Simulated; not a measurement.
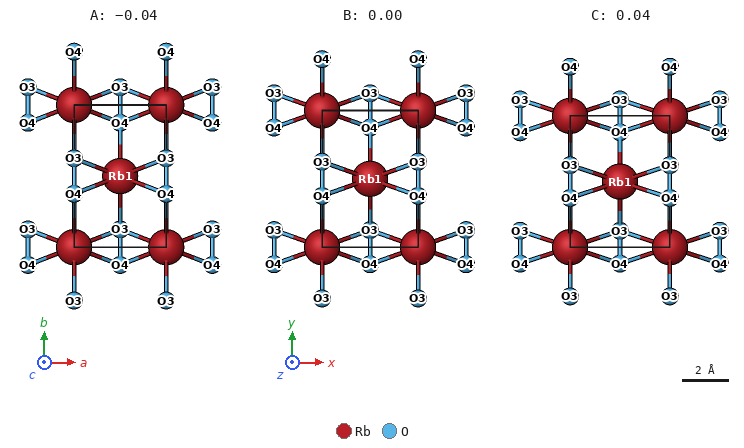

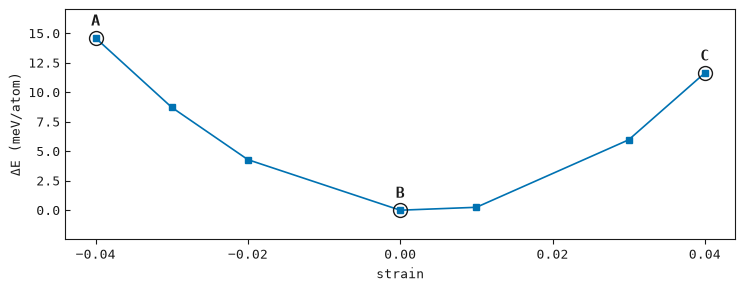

A crystal of RbO (Immm): the cell is strained along x and oppositely along y, with the atoms kept at their fractional coordinates. x, y and z are the Cartesian axes of the input. The lettered frames are marked on the plot. Style: ball-and-stick. Shown: the conventional cell (2 times the calculation's cell), along the c axis. Lengths and directions refer to the drawn axes.

All numbers below come from an electronic-structure code, DFT LDA, scalar-relativistic, plane waves, PAW. Settings: plane-wave cutoff 420 eV; k-point mesh 8 × 8 × 8; occupations gaussian; smearing width 0.05 eV; no spin polarisation. Energies (free energies at the smearing named) are counted from the cell as listed in its source, which wasn't relaxed.

Describe the profile.

Answer. The lowest computed point lies at the strain 0.00 (0.0 meV/atom). The end points stand at 14.6 meV/atom (−0.04) and 11.6 meV/atom (0.04). The unrelaxed reference is under a pressure of −3.6 GPa. The distortion keeps the space group Immm. At the strain −0.04 the cell of the drawing goes a 4.201 → 4.033 Å, b 5.983 → 6.222 Å.

The computed points:

| strain | ΔE (meV/atom) |
| --- | --- |
| −0.040 | 14.6 |
| −0.030 | 8.7 |
| −0.020 | 4.3 |
| 0.000 | 0.0 |
| 0.010 | 0.2 |
| 0.030 | 6.0 |
| 0.040 | 11.6 |

Cost: 7 of the runs behind this (LDA single point; inputs of 4 atoms) needed 7.8 to 8 s of wall time each (median 7.9 s), on one thread (processor not recorded). The program was a development build.
